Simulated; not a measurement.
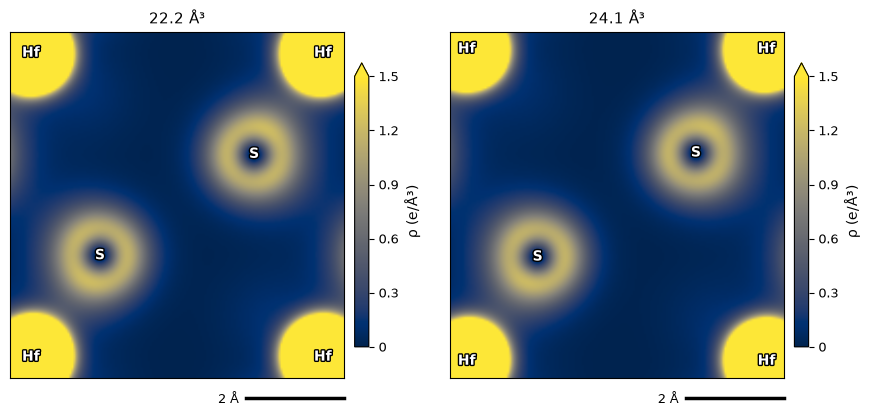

HfS₂. The valence pseudo-density of cells scaled evenly to different volumes (given per atom above each panel), on the (110) plane of each (indices in the axes of the cell below), at one length scale and on one colour scale.

A structure from a database of computed crystals, not necessarily the ambient phase.

Computed with an electronic-structure code, Kohn-Sham DFT of a periodic cell, exchange-only PBE, built-in PAW.

The density is the valence pseudo-density of a PAW calculation; it isn't the true density close to the nuclei.

The largest cell:

```xyz
3
Lattice="3.6876 0.0000 0.0000 -1.8438 3.1935 0.0000 0.0000 0.0000 6.1353" Properties=species:S:1:pos:R:3 pbc="T T T"
Hf    0.0000    0.0000    0.0000
S     0.0000    2.1290    1.4482
S     1.8438    1.0645    4.6870
```

| volume (Å³/atom) | Hf–S contact in the plane (Å) | ρ at its midpoint (e/Å³) | pressure (GPa) | gap on the mesh (eV) | 
| --- | --- | --- | --- | --- |
| 22.23 | 2.507 | 0.491 | 17.5 | 1.24 | 
| 23.16 | 2.541 | ? | ? | ? | 
| 24.08 | 2.575 | 0.441 | 8.0 | 1.31 | 

What values belong in the row with question marks?

Answer. Over the known rows ln ρ falls by 1.58 per Å of Hf–S distance (the line through the two), which gives 0.465 e/Å³ at 2.541 Å; the calculation gives 0.464 e/Å³. For the pressure, a straight line in volume between the neighbouring rows gives 12.7 GPa; the calculation gives 12.3, lower because pressure rises ever faster on compression. For the gap on the mesh, a straight line in volume between the neighbouring rows gives 1.28 eV; the calculation gives 1.28.

Timing: 3 timed runs behind this (inputs of 3 atoms) took 2.2 to 2.6 s of wall time each, on 2 threads of Arm Neoverse V2. Launch command: `dft run input.yaml --threads 2 --pin off --max-ram 5120MiB --backend cpu --events-out ev --progress --plain --runs-dir out`. The hosts were shared, and the program was a development build.
